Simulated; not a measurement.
System: K3SO4F.

Space group P-43m. The cell comes from a database of computed structures, not from a measurement.

```
K S O F
1.0
     5.46710    0.00000    0.00000
     0.00000    5.46710    0.00000
     0.00000    0.00000    5.46710
K S O F
3 1 4 1
Direct
  0.50000 0.00000 0.00000
  0.00000 0.00000 0.50000
  0.00000 0.50000 0.00000
  0.50000 0.50000 0.50000
  0.34211 0.34211 0.65789
  0.34211 0.65789 0.34211
  0.65789 0.34211 0.34211
  0.65789 0.65789 0.65789
  0.00000 0.00000 0.00000
```

Method: DFT PBEsol, scalar-relativistic, plane waves, PAW.

What makes up the frontier states of this crystal?

Answer. It is gapped, with a Kohn–Sham gap of 4.9 eV on the k-point mesh. The top of the valence band: O 2p (over 95 %) by Löwdin projection on a minimal orbital set; in space O over 95 %, K little, S little and F little. The bottom of the conduction band: K 4s (80 %) and O 2s (15 %) by Löwdin projection on a minimal orbital set; in space O about 45 %, K about 45 %, F about 10 % and S little. The two measures disagree here: the projection uses a minimal set of atomic orbitals, while the spatial cells share out diffuse density by volume.

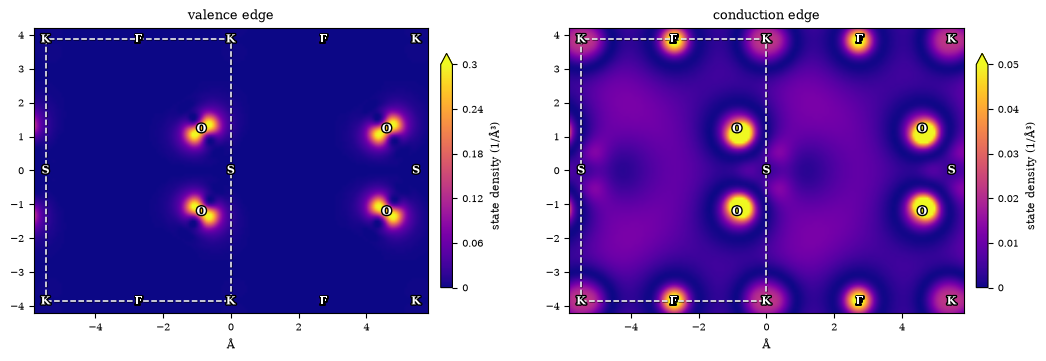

Computed densities of these states (windows −0.6 to 0.0 eV and +4.8 to +5.5 eV about the valence-band maximum) on the (101) plane of the conventional cell.

Core electrons are frozen (PAW), so the fields are smoothed inside the atomic spheres.

Cost: of two timed runs behind this (inputs of 9 atoms), the shorter took 25 s of wall time and the longer 2.2 min, on 2 threads of Intel Xeon at 2.5 GHz (Skylake/Cascade Lake). Launch command: `dft run input.yaml --threads 2 --pin off --max-ram 4096MiB --backend cpu --events-out ev --progress --plain --runs-dir out`. The hosts were shared with other jobs. The program was a development build.
